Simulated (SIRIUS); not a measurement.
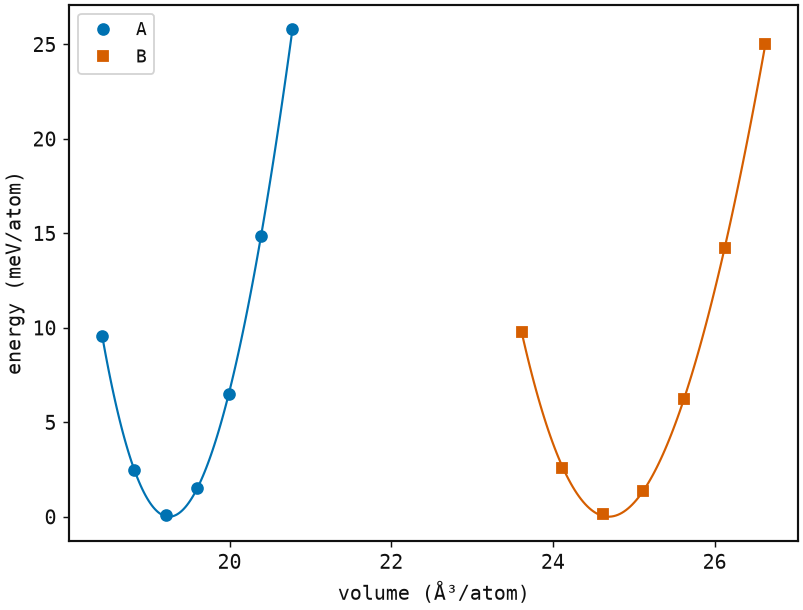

The figure compares two calculations of the energy against volume, each curve from its own zero. The first is for CdS, space group P6_3mc (No. 186).

The cell holds 4 atoms.

How it was computed, with SIRIUS 7.12.0: all-electron LAPW DFT, no spin polarisation; energies at scaled volumes of the given cell, shape and fractions fixed, counted from the fit's minimum, third-order Birch-Murnaghan fit. Level: PBEsol.

- k mesh: 7×7×4
- occupations: Fermi–Dirac
- smearing width: 0.05 eV
- potentials: all electron FP LAPW
- program settings: basis apw+lo standard, gk cutoff 3.58 1/bohr, pw cutoff 20 1/bohr

In the second, Cd is replaced by Zn on all its sites, which gives ZnS in the same structure. The second calculation uses k mesh 8×8×5.

Which of A and B is the second calculation, and what did the change do?

A. The equilibrium volume falls from 24.69 to 19.25 Å³/atom (−22 %) and the bulk modulus rises from 61.1 to 79.2 GPa (+30 %).

For both, limits of the calculation: the atomic fractions, and in a volume scan the shape, are frozen while scaling, which makes layered, chain and framework solids too stiff.

V0 and the bulk modulus come from third-order Birch–Murnaghan fits.

Run times: of two timed runs behind this (PBEsol equation of state; inputs of 4 atoms), the shorter took 19 min of wall time and the longer 28 min, on one thread of Arm Neoverse V1 or Intel Xeon Platinum 8259CL (Skylake/Cascade Lake). The hosts were shared with other jobs, which can slow a run.
